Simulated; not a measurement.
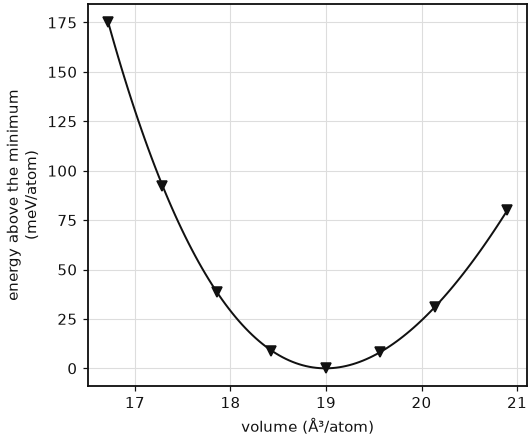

The picture above shows the energy above the minimum against volume for SrIr₂, space group Fd-3m (No. 227).

Structure:
```
Sr Ir
1.0
     0.00000    3.84835    3.84835
     3.84835    0.00000    3.84835
     3.84835    3.84835    0.00000
Sr Ir
2 4
Direct
  0.00000 0.00000 0.00000
  0.25000 0.25000 0.25000
  0.62500 0.62500 0.62500
  0.12500 0.62500 0.62500
  0.62500 0.62500 0.12500
  0.62500 0.12500 0.62500
```

Calculation: third-order Birch-Murnaghan fit to density functional energies at scaled volumes of the given relaxed cell, shape and atoms relaxed at each volume (as far as symmetry leaves them free); energies count from the fitted minimum; plane waves with PAW datasets, Γ-centred k mesh. Level: r2SCAN, no spin polarisation.

wave cutoff 500 eV; k mesh 8×8×8; occupations Gaussian; smearing width 0.1 eV.

This calculation gives: equilibrium volume 19.00 Å³/atom and bulk modulus 161 GPa.

Now the level changes from r2SCAN to PBEsol. The second calculation uses wave cutoff 420.0 eV. How do these quantities change?

The equilibrium volume falls from 19.00 to 18.57 Å³/atom (−2.3 %) and the bulk modulus rises from 161 to 167 GPa (+3.7 %).

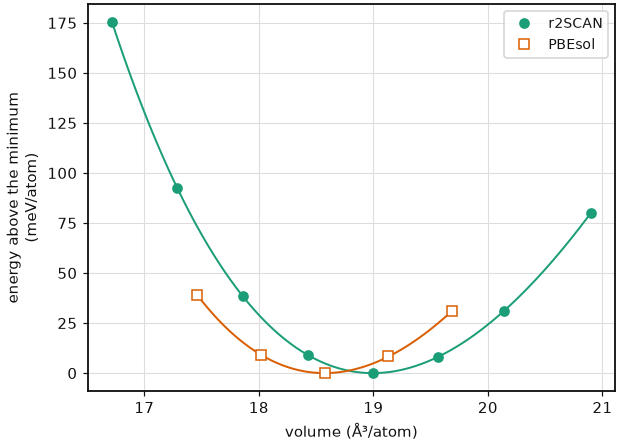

The two results together.

V0 and the bulk modulus come from third-order Birch–Murnaghan fits.

Wall times with 6 atoms in the input, where recorded: PBEsol single point (4 runs), 5.6 to 8 s each on 2 threads; r2SCAN single point (7 runs), 11 to 20 s each on 1 to 2 threads; PBEsol cell relaxation, 37 s on 2 threads; r2SCAN cell relaxation, 61 s on one thread. They ran on various AMD EPYC, Arm Neoverse and Intel Xeon processors. This isn't a like-for-like benchmark. The hosts were shared, and the program was a development build.
